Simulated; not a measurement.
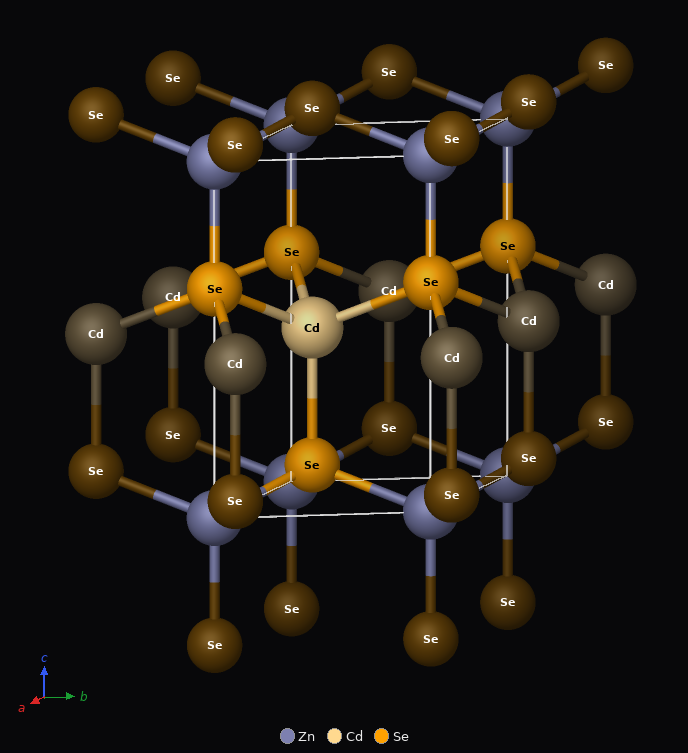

An orthographic ball-and-stick view of the structure, slightly off an axis. One conventional unit cell is framed, with atoms on its boundary repeated. Periodic images bonded to atoms of the box are shown as well, in fainter colours. Cell: a = 4.20 Å, b = 4.20 Å, c = 6.95 Å, α = 90.00°, β = 90.00°, γ = 120.00°.

Provenance: a structure listed in the Materials Project. Earlier steps of the study may have refined or changed the cell and positions. It went into a calculation with the program.

**What is this?**

The stoichiometry is ZnCdSe2. Its lattice is primitive hexagonal, its space group P3m1 (No. 156). With Z = 1, the cell contains 1 Zn, 1 Cd, 2 Se. Zn is surrounded by four Se in a tetrahedral arrangement at about 2.5 Å. Each Cd atom is coordinated by four Se in a tetrahedral arrangement at about 2.6 Å. Se takes two kinds of site: 1c with three Zn and one Cd in a tetrahedral arrangement (about 2.5 Å to Zn, 2.7 Å to Cd); 1a with three Cd and one Zn in a distorted tetrahedral arrangement (about 2.6 Å to Cd, 2.5 Å to Zn). The bonds build a three-dimensional framework.

The calculation: DFT PBE, scalar-relativistic, plane waves, PAW, with wavefunction cutoff 420 eV, 6×6×4 k-mesh, Gaussian smearing of 0.02 eV, no spin polarisation.

**Does it come out as a metal, or with a gap?**

A semiconductor at this level, with a gap of 0.63 eV, direct.

**How are the electrons shared out in a Bader analysis?**

Zn +0.76 e; Cd +0.71 e; Se -0.74 e.

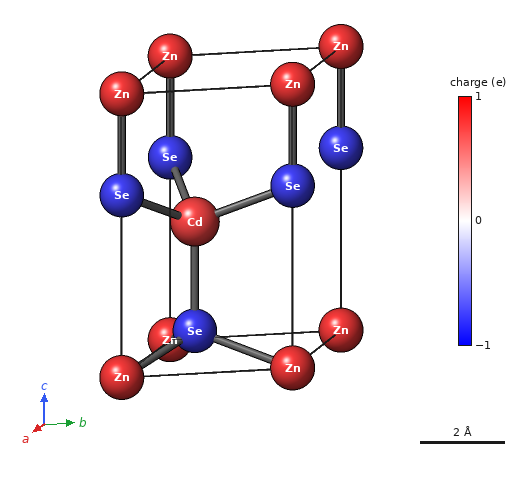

The atoms coloured by those charges. The run's cell of 4 atoms is drawn.

**Are forces and stress small enough to call this relaxed?**

Yes. All forces vanish to within 0.01 eV/Å. The pressure is 0.0 GPa, close to zero.

The PBE single point behind this (4 atoms in its input) needed 72 s on one thread of Intel Xeon at 2.7 GHz, with a peak memory of 0.6 GiB. Command: `dft run input.yaml --threads 1 --pin off --max-ram 2560MiB --backend cpu --events-out ev --progress --plain --runs-dir out`. The host was shared, so the time is rough. The program was a development build.
